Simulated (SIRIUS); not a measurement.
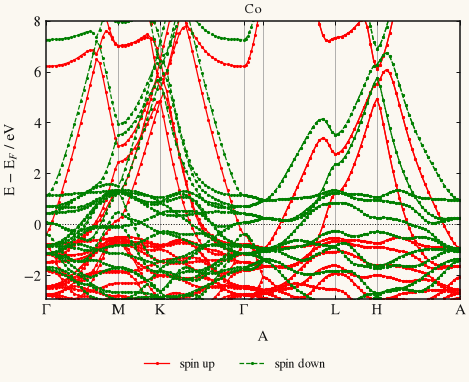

Band structure. Energies are counted from the Fermi level. The path runs straight from each named point to the next.

Question: What lattice type does the k path imply?

Answer: A hexagonal (primitive) lattice: the path Γ–M–K–Γ–A–L–H–A runs through the special points of its Brillouin zone.

System: Co, space group P6_3/mmc (No. 194), 4 atoms in the cell.

```
Co
1.0
     2.47056    0.00000    0.00000
    -1.23528    2.13957    0.00000
     0.00000    0.00000    8.08823
Co
4
Direct
  0.66667 0.33333 0.75000
  0.00000 0.00000 0.50000
  0.33333 0.66667 0.25000
  0.00000 0.00000 0.00000
```

Method: PBE, all-electron FP-LAPW, collinear spin, ferromagnetic start, no spin-orbit coupling, 12×12×4 k mesh, Fermi-Dirac smearing of 0.05 eV (SIRIUS).

Question: Metal, semiconductor or insulator?

Answer: A metal: bands cross the Fermi level along this path.

Question: Which levels at Γ lie nearest to the Fermi level?

Answer: At Γ the nearest levels lie 0.38 eV below and 0.07 eV above the Fermi level.

The run ends ferromagnetic, with 6.56 μB a cell. The k mesh is thin for a metal, so its Fermi level is uncertain. Bands are joined in order of energy, so crossings between the computed points show as kinks or gaps.

Cost: the PBE band structure behind this (4 atoms in its input) took 11 min on one thread of Arm Neoverse V2. The host was shared with other jobs, which can slow a run.
